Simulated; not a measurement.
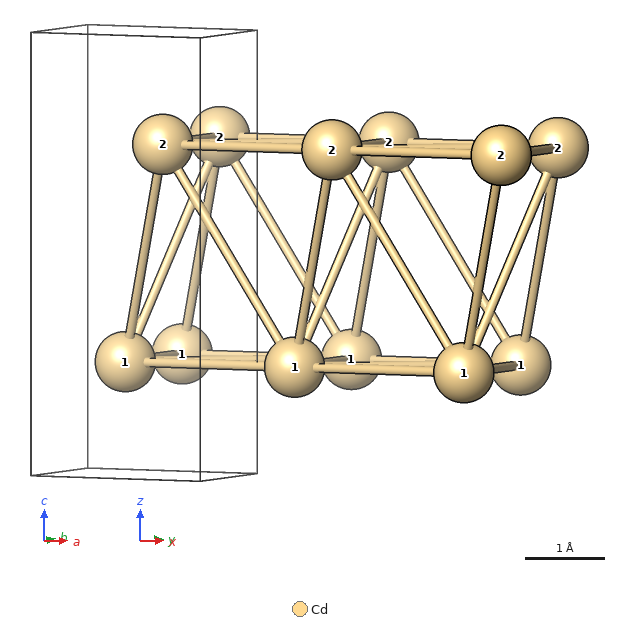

Crystalline Cd (P6_3/mmc): Cd1 (one in each cell of 2 atoms) is moved over the plane of the Cartesian directions [1 1 0] and z, all else fixed. The picture shows the reference cell. A ball-and-stick model of the cell of the calculation, repeated 3 × 2 × 1 with one cell outlined, seen nearly along the normal of the scanned plane.

Theory: DFT PBEsol, scalar-relativistic, plane waves, PAW. Settings: plane-wave cutoff 420 eV; k-point mesh 18 × 18 × 8; occupations gaussian; smearing width 0.15 eV; no spin polarisation. Energies (free energies at the smearing named) are counted from the cell as listed in its source, which wasn't relaxed.

```xyz
2
Lattice="2.9789 0.0000 0.0000 -1.4894 2.5798 0.0000 0.0000 0.0000 5.6177" Properties=species:S:1:pos:R:3 pbc="T T T"
Cd    0.0000    1.7199    1.4044
Cd    1.4894    0.8599    4.2132
```

What energies does the calculation give on a grid with rows −0.450, −0.225, 0.000, 0.225, 0.450 and columns −0.450, −0.225, 0.000, 0.225, 0.450 (displacement along [1 1 0] (Å); displacement along z (Å))?

Rows: displacement along [1 1 0] (Å); columns: displacement along z (Å); values in meV/cell.

```
        −0.450  −0.225  0.000  0.225  0.450
−0.450   284.9    84.5   29.7   84.5  284.9
−0.225   222.4    53.6    7.1   53.6  222.4
 0.000   203.2    44.0    0.0   44.0  203.2
 0.225   218.2    51.4    5.5   51.4  218.2
 0.450   252.7    68.5   18.0   68.5  252.7
```

In pairs of (displacement along [1 1 0] (Å); displacement along z (Å)): the lowest computed point lies at (0.000, 0.000) (0.0 meV/cell), the highest at (−0.450, −0.450), (−0.450, 0.450) (284.9 meV/cell).  Over the ranges scanned the energy rises more along the second axis, the displacement along z.

As a map, interpolated between the computed points (dots):

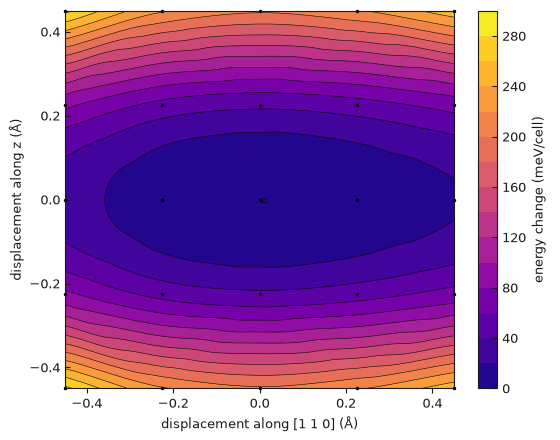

Cost: 15 of the runs behind this (PBEsol single point; inputs of 2 atoms) took 12 to 62 s of wall time each (median 60 s), on one thread of Arm Neoverse V1. Launch command: `dft run input.yaml --threads 1 --pin off --max-ram 2560MiB --backend cpu --events-out ev --progress --plain --runs-dir out`. The hosts were shared with other jobs. The program was a development build.
